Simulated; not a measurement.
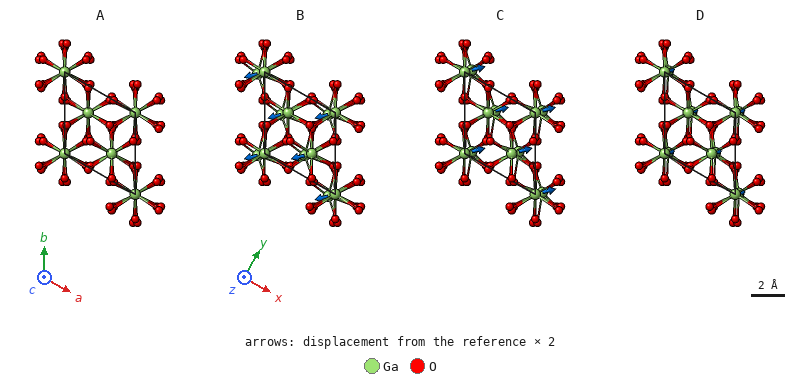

Energy scan for a crystal of Ga$_{2}$O$_{3}$ (R-3c), in which a Ga atom (one in each cell of 10 atoms) is moved along Cartesian [1 1 0], all else fixed. Style: ball-and-stick. Shown: the conventional cell (3 times the calculation's cell), along the c axis. Blue arrows: displacements from the reference. Lengths and directions refer to the drawn axes.

The calculation used DFT PBE, scalar-relativistic, plane waves, PAW. Set-up: plane-wave cutoff 420 eV; k-point mesh 6 × 6 × 6; occupations gaussian; smearing width 0.05 eV; no spin polarisation. Energies (free energies at the smearing named) are counted from the relaxed crystal.

Question: Rank the frames from lowest to highest energy.

Answer: Lowest first: A (the displacement 0.00 Å, 0 meV/cell), D (the displacement 0.225 Å, 413 meV/cell), B (the displacement −0.45 Å, 1513 meV/cell), C (the displacement 0.45 Å, 1933 meV/cell). Over the whole scan: of the computed points the lowest is at the displacement 0.00 Å, 0 meV/cell. The end points stand at 1513 meV/cell (−0.45 Å) and 1933 meV/cell (0.45 Å). The curvature at zero is about 15 eV/Å². The well is lopsided: at ±0.450 Å the energy is 1.3 times higher on the positive side. At the highest point the shortest interatomic distance is 1.58 Å, against 1.95 Å in the reference. The distortion takes the space group from R-3c to P1.

Run times: 10 of the runs behind this (PBE single point; inputs of 10 atoms) took 6.6 to 75 s of wall time each (median 57 s), on 2 threads of Arm Neoverse V2 or Intel Xeon at 2.5 GHz (Skylake/Cascade Lake). Launch command: `dft run input.yaml --threads 2 --pin off --max-ram 5120MiB --backend cpu --events-out ev --progress --plain --runs-dir out`. The hosts were shared, and the program was a development build.
